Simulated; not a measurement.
**What a change does: band-structure calculation on ZnH2O2**

System: ZnH2O2 (P-3m1, 5 atoms in the cell).
Method of the first run: DFT, LDA, plane waves, PAW, no spin polarisation.

The structure derives from a Materials Project entry. The geometry comes from this level: r2scan-rvv10. Text and figures count atoms from 1; the logs count them from 0 in places.

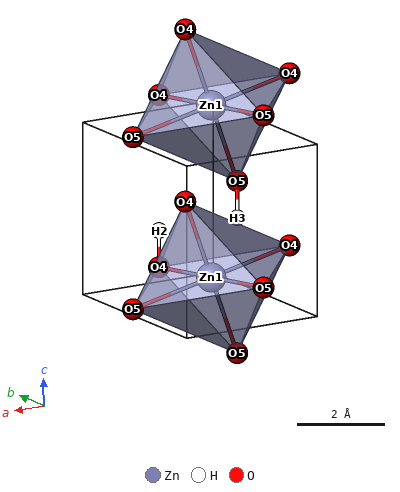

The structure (polyhedral view of the cell of the calculation, seen at an oblique angle; polyhedra are completed across the faces of the cell; atoms are numbered from 1 in the order of the input). An atom can appear more than once, as a periodic image.

**Input, the first run**
```yaml
crystal:
  lattice:
    - [2.7488458588, -1.5872389051, 0.0393716194]
    - [2.7488458588, 1.5872389051, 0.0393716194]
    - [-0.0646101551, 0.0, 4.5239258138]
  atoms:
    - { symbol: Zn, position: [1.072079021, -0.072079021, 0.0] }
    - { symbol: H, position: [0.7387091843, 0.5946241188, 0.4414253519] }
    - { symbol: H, position: [0.4053758812, 0.2612908157, 0.5585746481] }
    - { symbol: O, position: [0.7387454708, 0.5945825574, 0.2282068797] }
    - { symbol: O, position: [0.4054174426, 0.2612545292, 0.7717931203] }
kpoints:
  mp_grid: { grid: [12, 12, 6] }
  band_path:
    path:
      - [0.0, 0.0, 0.0]
      - [0.4999965473, 0.4999919437, 3.38014e-05]
      - [0.3333310315, 0.666662063, 3.38016e-05]
      - [0.0, 0.0, 0.4999999996]
      - [0.4999965473, 0.4999919437, 0.500033801]
      - [0.3333310315, 0.666662063, 0.5000338012]
      - [0.0, 0.5, 0.0]
    npoints: 1
hamiltonian:
  xc: lda
scf:
  occupations: { method: fixed }
  n_extra_bands: 5
output:
  forces: true
  stress: true
  eigenvalues: true
```

Command:
```bash
dft run input.yaml --threads 4 --pin off --max-ram 5529MiB --backend cpu --events-out ev --progress --plain --runs-dir out
```

Hardware: 4 threads of Intel Xeon @ 2.50GHz (Skylake/Cascade Lake), 189 GiB of memory available, shared host.

**Output, shortened to warnings, some set-up lines, iterations and results (the first run)**
```
Basis set: ecut = 420 eV, 771 PW (Γ)
Symmetry: 2 space group operations
k-points: 242 of 864 (time reversal used)
Initial density: superposition of atomic densities (neutral atoms: chi_scale 0, normalization atom), corrected by the library's trained network
[...]
SCF iter   1: F=—  HF=-4388.861966 eV  |F-HF|=—  |Δ(HF+E_count)|=         —  Δρ=1.61e-2  dr2=8.30e-2  ethr=1.77e-3  ⟨swp⟩=4.4  Hψ=16617  notcnv=0  defer=619
SCF iter   2: F=—  HF=-4388.838629 eV  |F-HF|=—  |Δ(HF+E_count)|=   2.33e-2  Δρ=7.54e-3  dr2=1.13e-2  ethr=3.19e-4  ⟨swp⟩=2.4  Hψ=9465  notcnv=0  defer=720
SCF iter   3: F=—  HF=-4388.835428 eV  |F-HF|=—  |Δ(HF+E_count)|=   3.20e-3  Δρ=2.16e-3  dr2=1.08e-3  ethr=4.35e-5  ⟨swp⟩=2.0  Hψ=7597  notcnv=0  defer=720
SCF iter   4: F=—  HF=-4388.835110 eV  |F-HF|=—  |Δ(HF+E_count)|=   3.18e-4  Δρ=9.28e-4  dr2=1.40e-4  ethr=4.14e-6  ⟨swp⟩=2.5  Hψ=7038  notcnv=0  defer=723
SCF iter   5: F=—  HF=-4388.835060 eV  |F-HF|=—  |Δ(HF+E_count)|=   4.92e-5  Δρ=1.57e-4  dr2=6.68e-6  ethr=5.37e-7  ⟨swp⟩=2.0  Hψ=6591  notcnv=0  defer=277
SCF iter   6: F=—  HF=-4388.835056 eV  |F-HF|=—  |Δ(HF+E_count)|=   4.54e-6  Δρ=5.08e-5  dr2=3.93e-7  ethr=2.57e-8  ⟨swp⟩=2.2  Hψ=6808  notcnv=0  defer=242
SCF iter   7: F=-4388.835056 eV  HF=-4388.835056 eV  |F-HF|=4.60e-9  |Δ(HF+E_count)|=   1.26e-7  Δρ=7.83e-6  dr2=9.03e-9  ethr=3.85e-10  ⟨swp⟩=9.6  Hψ=20801  notcnv=0
SCF 1 converged in 7 iterations: F = -4388.835056 eV  dr2 = 9.03e-9
NSCF: frozen V_eff on 7 k-points
SCF converged after 7 iterations
Free energy (F): -4388.835056 eV
Harris-Foulkes:  -4388.835056 eV  (|F-HF|=4.60e-9)
Internal energy: -4388.835056 eV  (E = F + TS)
E sigma→0 (E₀):  -4388.835056 eV
Fermi energy:    4.771578 eV
--- Per-component energies (eV) ---
  E_band       = -31.586860
  E_kinetic    = 508.061150
  E_local      = -2653.759097  (includes V_loc(G=0)·N_el)
  E_nonlocal   = 728.421088
  E_hartree    = 1065.821466
  E_xc         = -295.786139
  E_vxc        = -260.169292  (∫ρ·V_xc dr)
  E_paw        = -2059.425275  (= ΣΔE_a)
  E_vpaw       = -485.784914  (= ΣTr[D̂ρ^β])
  E_aug_tail   = 0.002339  (compensation charges beyond the density's cutoff)
  E_ewald      = -1683.921572
  E_core_change = 1.750984  (= ΣΔE_core)
  E_smearing   = -0.000000  (= −TS)
  E_closure    = 0.000000  (closes the sum)
  Σ components = -4388.835056   (vs F -4388.835056, Δ=0.00e0)
--- Forces (eV/Å), atoms counted from 1 ---
  atom   1  Zn    -0.00000000    -0.00003082     0.00000000
  atom   2  H     -0.01024306     0.00001231     0.71509595
  atom   3  H      0.01024306     0.00001231    -0.71509595
  atom   4  O      0.01275290     0.00000503    -0.89370639
  atom   5  O     -0.01275290     0.00000503     0.89370639
  max |Σ_I F_I| component: 3.85e-6 eV/Å
--- Stress (GPa, compression-positive) ---
       -4.368773       0.000000      -0.081150
        0.000000      -4.370605      -0.000000
       -0.081150      -0.000000       1.231733
  P = ⅓ Tr σ = -2.5025 GPa (-25.025 kbar)
```

For the second run the input was changed thus:
```diff
-  xc: lda
+  xc: r2scan
```

What does this change do to the results?

The total energies belong to different methods, so their difference says nothing on which is more stable or more accurate. The gap on the mesh goes from 2.45 to 3.20 eV. The pressure goes from −2.50 to 1.13 GPa. The largest force goes from 0.894 to 0.070 eV/Å. The functional changes from LDA to r2SCAN. The number of SCF iterations is the same. The default cutoff goes from 420 to 500 eV with the change. The plane waves at Γ go from 771 to 1007. On the same kind of shared host the second run took about 1.9 times as long.

**Output, shortened to warnings, some set-up lines, iterations and results (the second run)**
```
Basis set: ecut = 500 eV, 1007 PW (Γ), exchange–correlation on 96×96×144 points (64 copies of the dense FFT grid, shifted against one another)
Symmetry: 2 space group operations
k-points: 242 of 864 (time reversal used)
Initial density: superposition of atomic densities (neutral atoms: chi_scale 0, normalization atom), corrected by the library's trained network
[...]
SCF iter   1: F=—  HF=-4495.839066 eV  |F-HF|=—  |Δ(HF+E_count)|=         —  Δρ=1.61e-2  dr2=5.15e-2  dr2_τ=2.01e-1  ethr=1.77e-3  ⟨swp⟩=5.3  Hψ=18691  notcnv=0  defer=661
SCF iter   2: F=—  HF=-4495.798589 eV  |F-HF|=—  |Δ(HF+E_count)|=   4.05e-2  Δρ=4.39e-3  dr2=4.20e-3  dr2_τ=7.11e-4  ethr=1.98e-4  ⟨swp⟩=2.0  Hψ=9833  notcnv=0  defer=685
SCF iter   3: F=—  HF=-4495.795929 eV  |F-HF|=—  |Δ(HF+E_count)|=   2.66e-3  Δρ=3.52e-3  dr2=1.77e-3  dr2_τ=8.98e-5  ethr=1.62e-5  ⟨swp⟩=2.1  Hψ=7105  notcnv=0  defer=722
SCF iter   4: F=—  HF=-4495.795345 eV  |F-HF|=—  |Δ(HF+E_count)|=   5.84e-4  Δρ=1.25e-3  dr2=5.43e-4  dr2_τ=4.75e-5  ethr=6.81e-6  ⟨swp⟩=2.5  Hψ=7018  notcnv=0  defer=722
SCF iter   5: F=—  HF=-4495.795268 eV  |F-HF|=—  |Δ(HF+E_count)|=   7.77e-5  Δρ=1.58e-4  dr2=4.10e-6  dr2_τ=5.24e-7  ethr=2.09e-6  ⟨swp⟩=2.1  Hψ=7231  notcnv=0  defer=710
SCF iter   6: F=—  HF=-4495.795268 eV  |F-HF|=—  |Δ(HF+E_count)|=   6.64e-7  Δρ=4.84e-5  dr2=3.20e-7  dr2_τ=3.74e-8  ethr=1.58e-8  ⟨swp⟩=2.1  Hψ=7033  notcnv=0  defer=242
SCF iter   7: F=-4495.795268 eV  HF=-4495.795268 eV  |F-HF|=1.19e-8  |Δ(HF+E_count)|=   5.72e-8  Δρ=1.55e-5  dr2=4.43e-8  dr2_τ=4.50e-9  ethr=3.85e-10  ⟨swp⟩=9.8  Hψ=21285  …
SCF 1 converged in 7 iterations: F = -4495.795268 eV  dr2 = 4.43e-8
NSCF: frozen V_eff on 7 k-points
SCF converged after 7 iterations
Free energy (F): -4495.795268 eV
Harris-Foulkes:  -4495.795268 eV  (|F-HF|=1.19e-8)
Internal energy: -4495.795268 eV  (E = F + TS)
E sigma→0 (E₀):  -4495.795268 eV
Fermi energy:    4.701957 eV
--- Per-component energies (eV) ---
  E_band       = -38.327778
  E_kinetic    = 512.550631
  E_local      = -2659.885319  (includes V_loc(G=0)·N_el)
  E_nonlocal   = 725.667625
  E_hartree    = 1076.960174
  E_xc         = -287.082466
  E_vxc        = -288.663810  (∫ρ·V_xc dr)
  E_paw        = -2179.838915  (= ΣΔE_a)
  E_vpaw       = -500.038640  (= ΣTr[D̂ρ^β])
  E_aug_tail   = 0.001074  (compensation charges beyond the density's cutoff)
  E_vtau       = 18.120707  (kinetic-family band-sum trace: ∫τ·v_τ [+ j·A + Jᵃ·Aᵃ] dr)
  E_ewald      = -1683.921572
  E_core_change = -0.246501  (= ΣΔE_core)
  E_smearing   = -0.000000  (= −TS)
  E_closure    = -0.000000  (closes the sum)
  Σ components = -4495.795268   (vs F -4495.795268, Δ=0.00e0)
--- Forces (eV/Å), atoms counted from 1 ---
  atom   1  Zn    -0.00000000    -0.00003924     0.00000000
  atom   2  H      0.00096138    -0.00009257    -0.06990590
  atom   3  H     -0.00096138    -0.00009257     0.06990590
  atom   4  O     -0.00087580     0.00011071     0.05974494
  atom   5  O      0.00087580     0.00011071    -0.05974494
  max |Σ_I F_I| component: 2.96e-6 eV/Å
--- Stress (GPa, compression-positive) ---
        1.299903       0.000000       0.005603
        0.000000       1.298757      -0.000000
        0.005615      -0.000000       0.797332
  P = ⅓ Tr σ = 1.1320 GPa (11.320 kbar)
```

**The two runs side by side**

| quantity | the first run | the second run |
| --- | --- | --- |
| outcome | converged | converged |
| free energy per atom (eV) | −877.7670 | −899.1591 |
| gap on the mesh (eV) | 2.45 | 3.20 |
| pressure (GPa) | −2.50 | 1.13 |
| largest force (eV/Å) | 0.894 | 0.070 |
| SCF iterations | 7 | 7 |
| irreducible k-points | 242 | 242 |
| plane waves at Γ | 771 | 1007 |
| wall time (shared host) | 13 s | 24 s |
